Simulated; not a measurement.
# Run report: In27BP27, single-point calculation (part 2 of 2)

In27BP27 (defect cell, 55 atoms in the cell); DFT PBE, scalar-relativistic, plane waves, PAW, spin-polarised; cutoff 420 eV, 1×1×1 k-mesh, Gaussian smearing of 0.05 eV, collinear spins. The structure derives from an entry of the Crystallography Open Database.

**Output, continued**
```
--- Forces (eV/Å), atoms counted from 1 ---
  atom   1  In     0.00853207    -0.03544743     0.02183195
  atom   2  In     0.02557157    -0.02574075    -0.03222743
  atom   3  In     0.05813783    -0.01830723    -0.07461028
  atom   4  In    -0.00591973     0.08303844     0.05849117
  atom   5  In     0.00353782     0.04274506     0.06727476
  atom   6  In     0.02321317    -0.03639065    -0.00653109
  atom   7  In     0.00881403    -0.01370896    -0.08637343
  atom   8  In     0.07065039    -0.08513644     0.06218289
  atom   9  In    -0.01040463     0.02273662    -0.02758949
  atom  10  In     0.04033684     0.04200276    -0.00048641
  atom  11  In     0.01143713    -0.01678807    -0.02393234
  atom  12  In    -0.07477008     0.03561785     0.02743451
  atom  13  In     0.06655549     0.02253074    -0.06001170
  atom  14  In    -0.01570422    -0.00508856    -0.04385768
  atom  15  In     0.03648180     0.02482543    -0.01743514
  atom  16  In    -0.00791897    -0.01025536    -0.05959304
  atom  17  In     0.02040264    -0.00016241    -0.00156261
  atom  18  In     0.12714451    -0.10902546    -0.12219002
  atom  19  In    -0.01288895     0.01794003     0.01127989
  atom  20  In    -0.02235304    -0.01371891     0.17864707
  atom  21  In    -0.05440150     0.06467493    -0.00606632
  atom  22  In    -0.09137879    -0.04816868    -0.04462211
  atom  23  In     0.05649051     0.10444034     0.00543278
  atom  24  In     0.00140685     0.02170060     0.02319859
  atom  25  In     0.02448984     0.03957096     0.06949804
  atom  26  In    -0.03536061     0.01847545     0.04278069
  atom  27  In    -0.02203010     0.03412228    -0.08456616
  atom  28  P      0.08279349    -0.01152335    -0.08562386
  atom  29  P     -0.17416609     0.09319872    -0.00814902
  atom  30  P      0.02802899    -0.03924468    -0.12890843
  atom  31  P     -0.07876201    -0.01495572    -0.07157432
  atom  32  P      0.01427428     0.04855576    -0.02613039
  atom  33  P      0.04607587    -0.03373353    -0.07356224
  atom  34  P      0.00669612     0.00589484     0.05943398
  atom  35  P     -0.02514518     0.07952701     0.05358499
  atom  36  P     -0.03509490    -0.02809708     0.04469521
  atom  37  P      0.00666116    -0.02251289    -0.05808238
  atom  38  P      0.10292531    -0.02078330    -0.03272617
  atom  39  P     -0.00991172     0.03556930     0.00656083
  atom  40  P     -0.08039396    -0.01111717     0.01921886
  atom  41  P     -0.00008125     0.00237777    -0.04768529
  atom  42  P     -0.01445993    -0.05845956     0.06505243
  atom  43  P      0.09871433     0.01907923    -0.07126687
  atom  44  P      0.02346399     0.03761232    -0.15433974
  atom  45  P      0.00892705    -0.02836735     0.00059687
  atom  46  P      0.05243245    -0.07654087    -0.09053500
  atom  47  P     -0.02651035    -0.06912352     0.04343374
  atom  48  P     -0.09850187     0.02789801     0.06644421
  atom  49  P      0.10776076     0.03436481    -0.03019222
  atom  50  P     -0.07240828     0.03213686    -0.05338124
  atom  51  P      0.01448995    -0.03586590     0.05446863
  atom  52  P     -0.15332263    -0.07673524     0.17333565
  atom  53  P      0.00269631    -0.10695565    -0.13664763
  atom  54  P     -0.03556076     0.00944879     0.05620637
  atom  55  B     -0.02168948     0.05187251     0.54937217
  max |Σ_I F_I| component: 3.80e-6 eV/Å
--- Band table (eV) ---
  k-point 0 ↑: bands = ["-6.4954", "-6.4287", "-6.4270", "-6.3856", "-6.3769", "-6.3681", "-6.3392", "-6.3190", "-6.3143", "-6.3007", ... 55 levels left out ..., "-6.0544", "-6.0522", "-6.0508", "-6.0486", "-6.0465", "-6.0422", "-6.0389", "-6.0359", "-6.0326", "-6.0299", "-6.0284", "-6.0253", "-6.0243", "-6.0222", "-6.0204", "-6.0167", "-6.0144", "-6.0128", "-6.0100", "-6.0054", "-6.0023", "-6.0013", "-5.9989", "-5.9965", "-5.9939", "-5.9916", "-5.9890", "-5.9824", "-5.9820",
      "-5.9815", "-5.9761", "-5.9736", "-5.9732", "-5.9683", "-5.9664", "-5.9602", "-5.9536", "-5.9497", "-5.9476", "-5.9441", "-5.9397", "-5.9377", "-5.9331", "-5.9312", "-5.9290", "-5.9237", "-5.9207", "-5.9181", "-5.9122", "-5.9119", "-5.9063", "-5.9030", "-5.9020", "-5.8993", "-5.8879", "-5.8823", "-5.8800", "-5.8736", "-5.8681", "-5.8650", "-5.8587", "-5.8388", "-5.8296", "-5.8276", "-5.8138", "-5.7298", "-5.6974", "-5.6908", "-5.6632",
      "-5.6500", "-4.3098", "-3.9369", "-3.2679", "-3.0711", "-2.7163", "-2.5239", "-2.4916", "-2.4180", "-2.2773", "-2.1578", "-2.1259", "-2.0648", "-2.0169", "-2.0058", "-1.8983", "-1.5557", "-1.3801", "-1.2616", "-1.2207", "-1.1511", "-1.0619", "-1.0235", "-0.9191", "-0.8260", "-0.6974", "-0.6773", "-0.1257", "1.6242", "2.0629", "2.1266", "2.2444", "2.2652", "2.3218", "2.4485", "2.4685", "2.6507", "2.7141", "2.7371", "2.7659",
      "2.8425", "2.8828", "2.9445", "2.9786", "3.1313", "3.1436", "3.2664", "3.3288", "3.4901", "3.5202", "3.5882", "3.8369", "3.9574", "4.0576", "4.1899", "4.2099", "4.2887", "4.4036", "4.4577", "4.5474", "4.8309", "4.8496", "4.9073", "5.1037", "5.3288", "5.3642", "5.4639", "5.5287", "5.6635", "5.7837", "5.8472", "5.9076", "5.9634", "6.0191", "6.0791", "6.1047", "6.2444", "6.2905", "6.3072", "6.3439",
      "6.3748", "6.4058", "6.5130", "6.5559", "6.5787", "6.6441", "6.6801", "6.7207", "6.8235", "6.8574", "6.9232", "6.9296", "7.0672", "7.1050", "7.1105", "7.1817", "7.2070", "7.3166", "7.3393", "7.3740", "7.4056", "7.4712", "7.5783", "7.6199", "7.6733", "7.7369", "7.7741", "7.9265", "7.9874", "8.1928", "8.4820", "8.7040", "8.8006", "8.9038", "9.0869", "9.1854", "9.2613", "9.3050", "9.4588", "9.5117",
      "9.6373", "9.6587", "9.8141", "9.8877", "10.0533", "10.1320", "10.2321", "10.2915", "10.3228", "10.3983", "10.5381"]
  k-point 0 ↓: bands = ["-6.4954", "-6.4287", "-6.4270", "-6.3856", "-6.3769", "-6.3681", "-6.3392", "-6.3190", "-6.3143", "-6.3007", ... 55 levels left out ..., "-6.0544", "-6.0522", "-6.0508", "-6.0486", "-6.0465", "-6.0422", "-6.0389", "-6.0359", "-6.0326", "-6.0299", "-6.0284", "-6.0253", "-6.0243", "-6.0222", "-6.0204", "-6.0167", "-6.0144", "-6.0128", "-6.0100", "-6.0054", "-6.0023", "-6.0013", "-5.9989", "-5.9965", "-5.9939", "-5.9916", "-5.9890", "-5.9824", "-5.9820",
      "-5.9815", "-5.9761", "-5.9736", "-5.9732", "-5.9683", "-5.9664", "-5.9602", "-5.9536", "-5.9497", "-5.9476", "-5.9441", "-5.9397", "-5.9377", "-5.9331", "-5.9313", "-5.9290", "-5.9237", "-5.9207", "-5.9181", "-5.9122", "-5.9119", "-5.9063", "-5.9030", "-5.9020", "-5.8993", "-5.8879", "-5.8823", "-5.8800", "-5.8736", "-5.8681", "-5.8650", "-5.8587", "-5.8388", "-5.8296", "-5.8276", "-5.8138", "-5.7298", "-5.6974", "-5.6908", "-5.6632",
      "-5.6500", "-4.3098", "-3.9369", "-3.2679", "-3.0711", "-2.7163", "-2.5240", "-2.4916", "-2.4180", "-2.2773", "-2.1578", "-2.1260", "-2.0648", "-2.0169", "-2.0058", "-1.8984", "-1.5557", "-1.3801", "-1.2616", "-1.2207", "-1.1511", "-1.0619", "-1.0235", "-0.9191", "-0.8260", "-0.6974", "-0.6773", "-0.1257", "1.6242", "2.0629", "2.1266", "2.2443", "2.2652", "2.3218", "2.4485", "2.4685", "2.6507", "2.7141", "2.7371", "2.7659",
      "2.8425", "2.8828", "2.9445", "2.9785", "3.1313", "3.1436", "3.2664", "3.3288", "3.4901", "3.5202", "3.5882", "3.8369", "3.9574", "4.0576", "4.1899", "4.2099", "4.2886", "4.4036", "4.4576", "4.5473", "4.8309", "4.8496", "4.9073", "5.1037", "5.3288", "5.3642", "5.4639", "5.5287", "5.6635", "5.7837", "5.8472", "5.9075", "5.9634", "6.0191", "6.0791", "6.1047", "6.2444", "6.2905", "6.3072", "6.3439",
      "6.3748", "6.4057", "6.5130", "6.5559", "6.5787", "6.6440", "6.6801", "6.7207", "6.8235", "6.8574", "6.9232", "6.9296", "7.0672", "7.1049", "7.1105", "7.1817", "7.2070", "7.3166", "7.3393", "7.3740", "7.4056", "7.4712", "7.5783", "7.6198", "7.6733", "7.7369", "7.7741", "7.9265", "7.9874", "8.1928", "8.4819", "8.7040", "8.8006", "8.9038", "9.0869", "9.1853", "9.2613", "9.3050", "9.4588", "9.5117",
      "9.6373", "9.6586", "9.8141", "9.8877", "10.0533", "10.1320", "10.2321", "10.2915", "10.3228", "10.3983", "10.5381"]
--- Löwdin populations: 55 sites ---
  site symbol       q [e]    m [muB]
     0     In     12.7368    -0.0000
     1     In     12.6763    -0.0000
     2     In     12.7640    -0.0000
     3     In     12.6981    -0.0000
     4     In     12.7587    -0.0000
     5     In     12.7315    -0.0000
     6     In     12.6707    -0.0000
     7     In     12.7007    -0.0000
     8     In     12.7452    -0.0000
     9     In     12.7646    -0.0000
    10     In     12.7371    -0.0000
    11     In     12.7198    -0.0000
    12     In     12.7236    -0.0000
    13     In     12.7150    -0.0000
    14     In     12.7341    -0.0000
    15     In     12.6981    -0.0000
    16     In     12.7320    -0.0000
    17     In     12.7691    -0.0000
    18     In     12.6940     0.0000
    19     In     12.6359    -0.0000
    20     In     12.7082    -0.0000
    21     In     12.7660    -0.0000
    22     In     12.7229    -0.0000
    23     In     12.7466    -0.0001
    24     In     12.8207    -0.0000
    25     In     12.7286     0.0000
    26     In     12.7136    -0.0000
    27      P      5.2661    -0.0000
    28      P      5.0668    -0.0000
    29      P      5.2622    -0.0000
    30      P      5.2478    -0.0000
    31      P      5.2515    -0.0000
    32      P      5.2994    -0.0000
    33      P      5.0516    -0.0001
    34      P      5.2440     0.0000
    35      P      5.2772    -0.0000
    36      P      5.2093    -0.0000
    37      P      5.2638    -0.0000
    38      P      5.2072    -0.0000
    39      P      5.0484    -0.0000
    40      P      5.2774    -0.0000
    41      P      5.2455    -0.0000
    42      P      5.2880    -0.0000
    43      P      4.8021    -0.0000
    44      P      5.2525    -0.0000
    45      P      5.2113    -0.0000
    46      P      5.2714    -0.0000
    47      P      5.1958    -0.0000
    48      P      5.2836    -0.0000
    49      P      5.2166    -0.0001
    50      P      5.2361    -0.0000
    51      P      4.9534    -0.0000
    52      P      4.9740    -0.0000
    53      P      5.2926    -0.0000
    54      B      3.6767    -0.0000
  spilling = 0.003100 (of n_electrons = 489.000000)
--- Band densities, each state counted as filled ---
  window                                       electrons  max residual (eV)  cut levels
  e_range: [-0.25, 0.25]             2.000000 + 2.000000             9.2e-7           0
  e_range: [-1.2, 0]               14.000000 + 14.000000             1.6e-6           0
  e_range: [0, 1.2]                11.000000 + 11.000000             1.4e-6           0
  e_range: [-0.03, 0.03]             1.000000 + 1.000000             8.1e-7           0
  e_range: [-0.32, -0.26]            1.000000 + 1.000000             8.5e-7           0
  e_range: [-3.68, -3.35]            4.000000 + 4.000000             2.5e-6           0
```

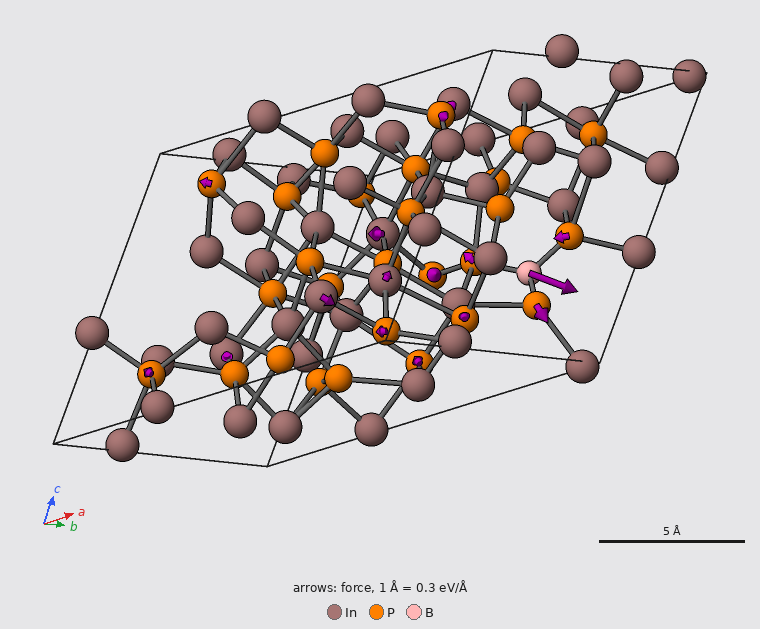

Forces on the atoms as pink arrows (ball-and-stick view of the cell of the calculation, seen at an oblique angle); the smallest are left out. The largest act on B55 (0.55 eV/Å); P52 (0.24 eV/Å); In18 (0.21 eV/Å); P29 (0.20 eV/Å), among others. Atoms are counted from 1 in the order of the input and aren't labelled in the picture. 

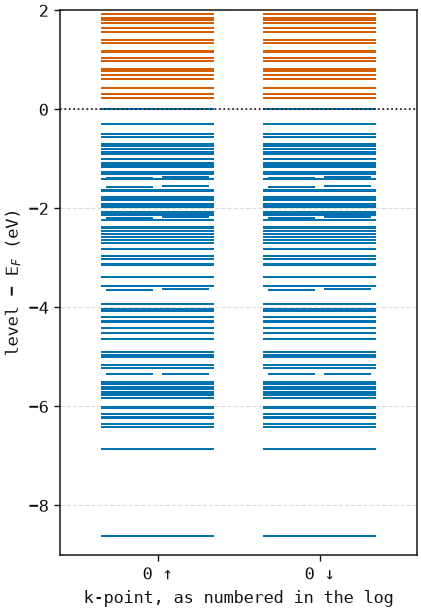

Kohn–Sham levels near the Fermi level (dotted) at the few k-points that the log prints; levels within 0.02 eV of each other stand side by side. The system is metallic on the full mesh.

**Summary**

- outcome: converged
- electrons treated: 489
- free energy: −171696.7753 eV
- Fermi energy: 8.482 eV
- gap on the k-point mesh: none (metallic)
- net moment of the cell: 0.00 μB
- integrated absolute moment: 0.00 μB
- largest force (length of the vector): 0.552 eV/Å
- hardware: 8 threads of Arm Neoverse N1, 98 GiB of memory available, shared host
- wall time: 42 s (CPU time 5.1 min)
- peak memory: 3.3 GiB

Warnings of the run: no lower state was ruled out. The k-point mesh may be coarse for a cell of this size, so the results may not be converged.
